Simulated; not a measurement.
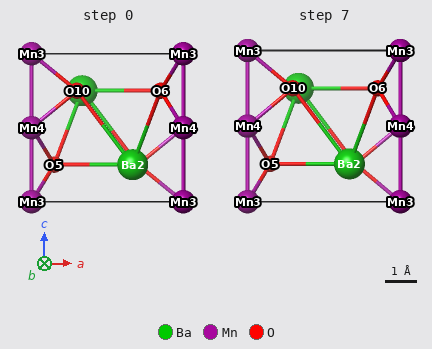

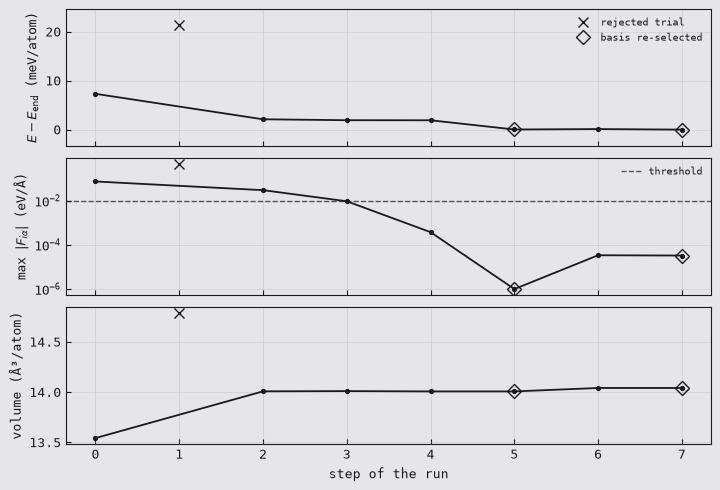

First and last geometry of a relaxation of solid BaMnO3 (built on the database type), with the history of the run. The picture is a ball-and-stick view of the cell of the calculation, seen along the b axis.

Case: structure reported for this formula (P6_3/mmc, No. 194).

The calculation used an electronic-structure code, DFT PBE, scalar-relativistic, plane waves, PAW.

Input
```yaml
crystal:
  lattice:
    - [5.6991020011, 0.0, 0.0]
    - [-2.8495510005, 4.9355671117, 0.0]
    - [0.0, 0.0, 4.8148]
  atoms:
    - { symbol: Ba, position: [0.3333333333, 0.6666666667, 0.75] }
    - { symbol: Ba, position: [0.6666666667, 0.3333333333, 0.25] }
    - { symbol: Mn, position: [0.0, 0.0, 0.0], spin: 2.61 }
    - { symbol: Mn, position: [0.0, 0.0, 0.5], spin: 2.61 }
    - { symbol: O, position: [0.1495, 0.299, 0.25] }
    - { symbol: O, position: [0.8505, 0.1495, 0.75] }
    - { symbol: O, position: [0.701, 0.8505, 0.25] }
    - { symbol: O, position: [0.8505, 0.701, 0.75] }
    - { symbol: O, position: [0.1495, 0.8505, 0.25] }
    - { symbol: O, position: [0.299, 0.1495, 0.75] }
basis:
  ecutwfc: 420
kpoints:
  mp_grid: { grid: [12, 12, 8] }
hamiltonian:
  xc: pbe
scf:
  occupations: { method: gaussian, width: 0.1 }
output:
  forces: true
  stress: true
  eigenvalues: true
  populations: true
magnetization:
  spin_polarized: true
relax:
  adjacent_minimum: "off"
  f_tol: 0.01
  max_steps: 80
  cell: { stress_tol: 0.05 }
```

Command:
```bash
dft run input.yaml --threads 1 --pin off --max-ram 2560MiB --backend cpu --events-out ev --progress --plain --runs-dir out
```

### Did the run converge, and what did it change?

It converged. Over 4 accepted moves (7 points after the start) the energy falls by 7.3 meV per atom. Largest force component: 0.075 eV/Å at the start, under 0.0001 eV/Å at the end. Pressure: 3.91 GPa at the start and 0.02 GPa at the end. The line search rejected the trial step at point 1 of the run, counted from 0. At 2 points the geometry stayed and the basis and grid were re-selected for the new cell (energy shift of 1.9 meV per atom at most each time). The largest moves relative to the cell, 0.015 Å, are those of O5, O6, O7, O8, O9 and O10. O5 goes along [−1 −2 0]. Ba and Mn stay in place. The volume changes by +3.7 %, with a = b 5.699 → 5.741 Å (+0.7 %), c 4.815 → 4.919 Å (+2.2 %). Near-neighbour distances that change, for instance: Ba1–O5 3.015 → 3.073 Å, Mn3–Mn4 2.407 → 2.460 Å, Ba1–Mn3 3.504 → 3.535 Å, Ba1–O10 2.855 → 2.876 Å. The space group stays P6_3/mmc (No. 194). The run may lie on a higher electronic state than the lowest, so the end point isn't shown to be the ground-state structure. The run took 21 min on 1 thread of Arm Neoverse V1, on a shared host, peak memory 1.2 GiB.
